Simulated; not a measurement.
# Calculations on LaTaO4

## 1. Relaxation

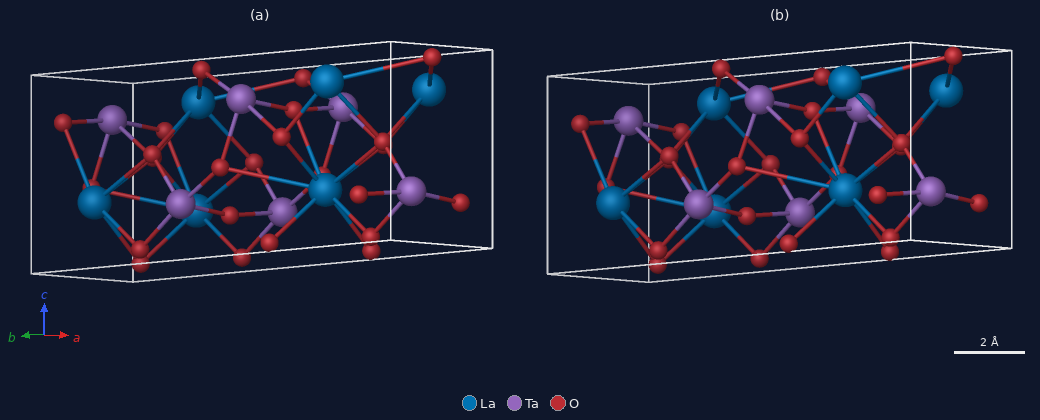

The structure of crystalline LaTaO4 (built on the LaTaO4-type type) before (left) and after (right) a relaxation, at one scale.

The picture is a ball-and-stick view of the conventional cell (2 times the calculation's cell), seen from a free direction. Lengths and directions refer to the drawn axes.

Case: volume × 1.070.

All numbers below come from DFT r2SCAN, scalar-relativistic, plane waves, PAW.

The input:
```yaml
crystal:
  lattice:
    - [2.0045863295, -7.6219721801, 0.0]
    - [2.0045863295, 7.6219721801, 0.0]
    - [0.0, 0.0, 5.7507445994]
  atoms:
    - { symbol: La, position: [0.8235452919, 0.1764547081, 0.8292407254] }
    - { symbol: La, position: [0.1764547081, 0.8235452919, 0.3292407254] }
    - { symbol: Ta, position: [0.5840928585, 0.4159071415, 0.7812465761] }
    - { symbol: Ta, position: [0.4159071415, 0.5840928585, 0.2812465761] }
    - { symbol: O, position: [0.6967479547, 0.3032520453, 0.5717385614] }
    - { symbol: O, position: [0.3032520453, 0.6967479547, 0.0717385614] }
    - { symbol: O, position: [0.6629865904, 0.3370134096, 0.0444157901] }
    - { symbol: O, position: [0.3370134096, 0.6629865904, 0.5444157901] }
    - { symbol: O, position: [0.0887739574, 0.9112260426, 0.7449492611] }
    - { symbol: O, position: [0.9112260426, 0.0887739574, 0.2449492611] }
    - { symbol: O, position: [0.5262735749, 0.4737264251, 0.4464090858] }
    - { symbol: O, position: [0.4737264251, 0.5262735749, 0.9464090858] }
basis:
  ecutwfc: 500
  ecutrho_ratio: 4
kpoints:
  mp_grid: { grid: [6, 6, 4] }
hamiltonian:
  xc: r2scan
scf:
  occupations: { method: gaussian, width: 0.05 }
output:
  forces: true
  stress: true
  eigenvalues: true
relax:
  f_tol: 0.01
  max_steps: 40
  cell: { stress_tol: 0.1, fix: [volume] }
```

Launched with:
```bash
dft run input.yaml --threads 4 --pin off --max-ram 8192MiB --backend cpu --events-out ev --progress --plain --runs-dir out
```

**Describe what moved and what it gained.**

The largest moves relative to the cell, 0.089 Å, are those of O11 and O12. O12 goes along [0 −1 2]. By element the largest moves are O 0.089 Å, La 0.068 Å, Ta 0.008 Å. The drawn cell changes at constant volume: a 4.009 → 3.985 Å (−0.6 %), b 15.244 → 15.398 Å (+1.0 %), c 5.751 → 5.727 Å (−0.4 %). Some distances before and after: La1–O12 3.117 → 3.242 Å, La1–O7 2.743 → 2.677 Å, La1–O6 2.461 → 2.429 Å, La1–Ta4 3.572 → 3.600 Å. Bond angles that change, for instance: Ta3–O11–Ta4 144.0° → 148.7°, La2–O11–La2 80.1° → 75.9°, La1–O6–Ta4 102.9° → 104.9°. The space group stays Cmc2_1 (No. 36). Over 9 accepted moves (10 points after the start) the energy falls by 3.3 meV per atom. The largest force component goes from 0.31 to 0.0086 eV/Å. Pressure: −9.41 GPa at the start and −6.89 GPa at the end. At 1 point the geometry stayed and the basis and grid were re-selected for the new cell (energy shift of less than 0.05 meV per atom at most each time).

## 2. Relaxation

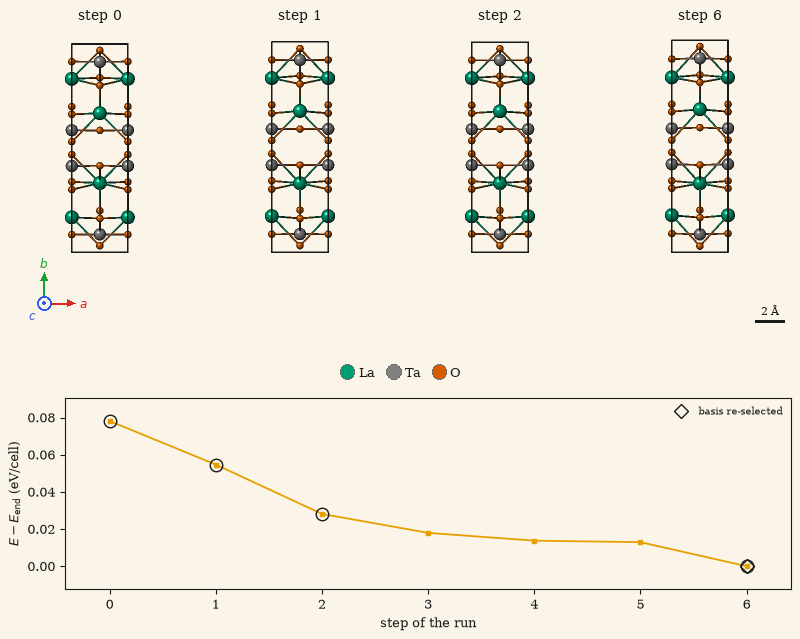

Frames of a relaxation of solid LaTaO$_{4}$ (built on the LaTaO4-type type) (coarse preliminary run), marked on the history of the run. The picture is a ball-and-stick view of the conventional cell (2 times the calculation's cell), seen along the c axis. Lengths and directions refer to the drawn axes.

Level of theory: DFT PBE, scalar-relativistic, plane waves, PAW. (plane-wave cutoff 420 eV; k-point mesh 6 × 6 × 4; occupations gaussian; smearing width 0.05 eV; no spin polarisation; cell and atoms relaxed; force threshold 0.03 eV/Å; at most 60 steps)

Question: What happens along the run?

Answer: The largest moves relative to the cell, 0.12 Å, are those of La atoms. Largest moves by element: La 0.12 Å, O 0.06 Å, Ta 0.02 Å. The drawn cell changes as follows: a 3.959 → 3.966 Å (+0.2 %), b 14.690 → 14.945 Å (+1.7 %), c 5.683 → 5.675 Å (−0.1 %); the volume changes by +1.8 %. Near-neighbour distances that change, for instance: La–O 2.895 → 3.015 Å, La–O 2.817 → 2.715 Å, La–O 2.504 → 2.437 Å, O–Ta 2.023 → 2.076 Å. Bond angles that change, for instance: La–O–La 104.5° → 108.9°, La–O–La 86.3° → 82.3°, La–O–Ta 110.2° → 107.4°. The space group stays Cmc2_1 (No. 36). Over 5 accepted moves (6 points after the start) the energy falls by 78.2 meV per cell of the calculation. Largest force component: 0.49 eV/Å at the start, 0.021 eV/Å at the end. Pressure: 2.22 GPa at the start and 0.19 GPa at the end. The SCF was repeated once at an unchanged geometry on a basis and grid sized afresh for the cell, which shifted the energy by 12.9 meV per cell of the calculation at most. Cost: 78 s on 4 threads of Arm Neoverse V2, with other jobs on the host, peak memory 0.76 GiB. Energy changes below include the shifts from bases selected anew. From step 0 to 1: La atoms move most (0.09 Å), volume +0.9 %, energy −23.5 meV per cell of the calculation. From step 1 to 2: O atoms move most (0.02 Å), volume +0.3 %, energy −26.5 meV per cell of the calculation. From step 2 to 6: La atoms move most (0.06 Å), volume +0.6 %, energy −28.2 meV per cell of the calculation.

| step | E − E(0), meV/atom | largest force component, eV/Å | pressure, GPa | volume, Å³/atom | note |
| --- | --- | --- | --- | --- | --- |
| 0 | 0.00 | 0.4930 | 2.22 | 13.771 |  |
| 1 | -1.96 | 0.7384 | 0.22 | 13.899 |  |
| 2 | -4.17 | 0.3177 | -0.34 | 13.940 |  |
| 3 | -5.02 | 0.1083 | -0.21 | 13.970 |  |
| 4 | -5.37 | 0.0416 | -0.06 | 14.016 |  |
| 5 | -5.44 | 0.0213 | 0.06 | 14.018 |  |
| 6 | -6.51 | 0.0213 | 0.19 | 14.018 | same geometry, new basis |

## 3. A change

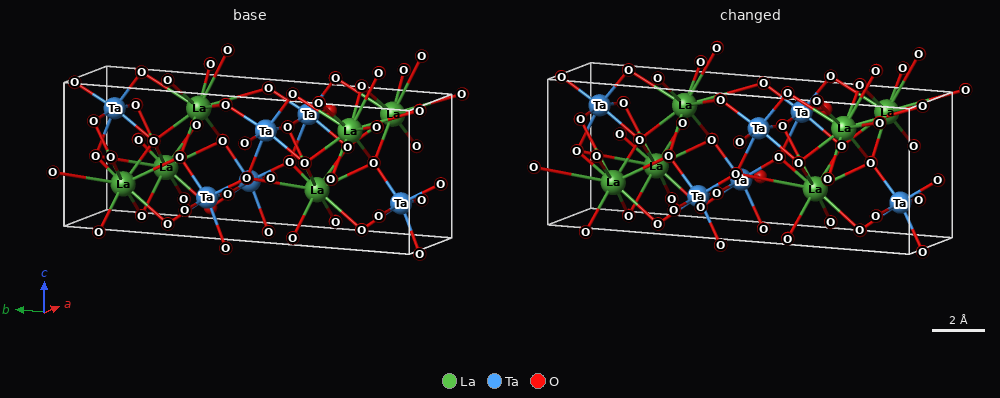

Left: crystalline LaTaO4 (built on the LaTaO4-type type). Right: the same structure after one change, at the same scale. A ball-and-stick model of the conventional cell (2 times the calculation's cell), seen from a free direction. Lengths and directions refer to the drawn axes.

The calculation used DFT r2SCAN, scalar-relativistic, plane waves, PAW. Settings: plane-wave cutoff 500 eV; k-point mesh 6 × 6 × 4; occupations gaussian; smearing width 0.05 eV; no spin polarisation.

### Which change leads from the left to the right?

The volume is changed by +7.0 %. The cell's shape and the atoms are relaxed at that volume.

### And its effect?

The volume changes by +7.0 %, with a 3.952 → 3.985 Å (+0.8 %), b 14.712 → 15.398 Å (+4.7 %), c 5.649 → 5.727 Å (+1.4 %). The largest moves relative to the cell, 0.17 Å, are those of O atoms. By element the largest moves are O 0.17 Å, La 0.15 Å, Ta 0.02 Å. Some distances before and after: La–O 2.927 → 3.242 Å, La–O 2.680 → 2.760 Å, O–Ta 2.041 → 2.104 Å, La–O 2.535 → 2.598 Å. The space group stays Cmc2_1 (No. 36). The energy rises by 22.5 meV per atom. The pressure goes from 0.0 to −6.9 GPa.

## 4. Distortion

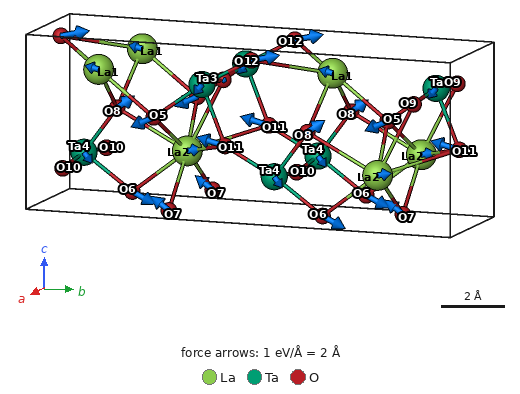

A changed version of a crystal of LaTaO$_{4}$ (built on the LaTaO4-type type), with the computed forces as blue arrows. Besides, the cell is strained by −2.0 % along b and none across it (volume −2.0 %). The picture is a ball-and-stick view of the conventional cell (2 times the calculation's cell), seen slightly off an axis. Lengths and directions refer to the drawn axes.

Computed with DFT r2SCAN, scalar-relativistic, plane waves, PAW. (plane-wave cutoff 500 eV; k-point mesh 6 × 6 × 4; occupations gaussian; smearing width 0.05 eV; no spin polarisation)

> How do the forces relate to the distortion?

The atoms keep their fractional coordinates. No relaxation follows. The energy rises by 6.2 meV per atom. The pressure goes from 0.0 to 4.2 GPa. The principal stresses (compression positive) are 7.5 GPa along b, 3.4 GPa along c, 1.8 GPa along a. The largest forces, 0.51 eV/Å, act on O11 and O12; on O11 it points along [0 −2 1]. Among the bonded contacts that change: La–O 2.733 → 2.690 Å, La–O 2.387 → 2.357 Å, O–Ta 1.922 → 1.892 Å, La–O 2.927 → 2.898 Å. The space group stays Cmc2_1 (No. 36).
